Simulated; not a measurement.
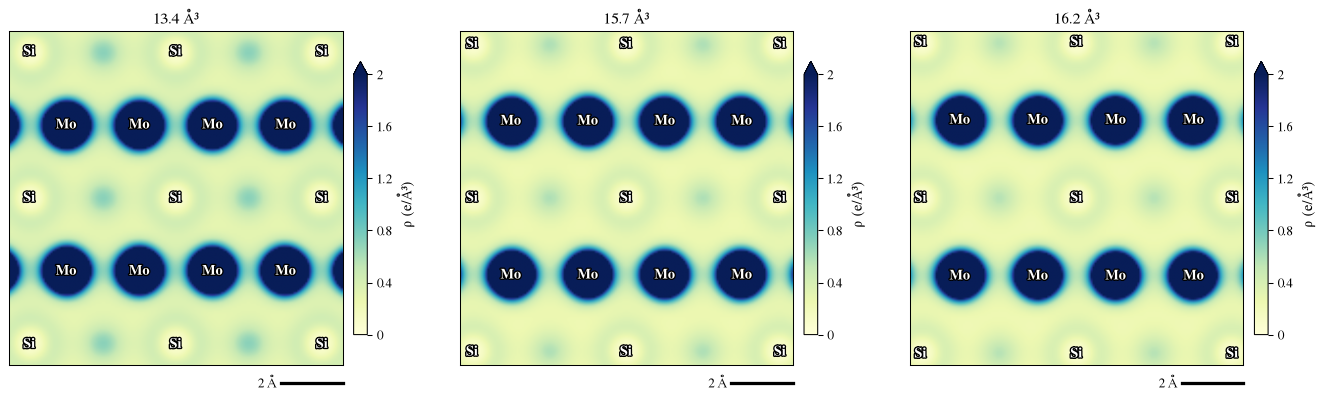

SiMo3. The valence pseudo-density of cells scaled evenly to different volumes (given per atom above each panel), on the (001) plane of each (indices in the axes of the cell below), at one length scale and on one colour scale.

Computed without spin polarisation.

The calculation used an electronic-structure code, DFT PBE, scalar-relativistic, plane waves, PAW.

In a PAW calculation such maps are meaningful between the atoms, not at the nuclei.

The largest cell:

```
Si Mo
1.0
     5.06483    0.00000    0.00000
     0.00000    5.06483    0.00000
     0.00000    0.00000    5.06483
Si Mo
2 6
Direct
  0.00000 0.00000 0.00000
  0.50000 0.50000 0.50000
  0.25000 0.00000 0.50000
  0.50000 0.75000 0.00000
  0.75000 0.00000 0.50000
  0.50000 0.25000 0.00000
  0.00000 0.50000 0.75000
  0.00000 0.50000 0.25000
```

| volume (Å³/atom) | Mo–Mo contact in the plane (Å) | ρ at its midpoint (e/Å³) | pressure (GPa) | 
| --- | --- | --- | --- |
| 13.44 | 2.377 | 0.711 | 28.7 | 
| 14.76 | 2.453 | ? | ? | 
| 15.65 | 2.501 | 0.581 | −12.8 | 
| 16.24 | 2.532 | 0.552 | −19.2 | 

**What values belong in the row with question marks?**

Over the known rows ln ρ falls by 1.63 per Å of Mo–Mo distance (a least-squares line), which gives 0.628 e/Å³ at 2.453 Å; the calculation gives 0.628 e/Å³. For the pressure, a straight line in volume between the neighbouring rows gives 3.9 GPa; the calculation gives 0.0, lower because pressure rises ever faster on compression.

Run times: 4 timed runs behind this (PBE single point; inputs of 8 atoms) needed 3.1 to 32 s of wall time each, on 2 threads of Intel Xeon 6975P-C (Granite Rapids). Launch command: `dft run input.yaml --threads 2 --pin off --max-ram 5120MiB --backend cpu --events-out ev --progress --plain --runs-dir out`. The hosts were shared, and the program was a development build.
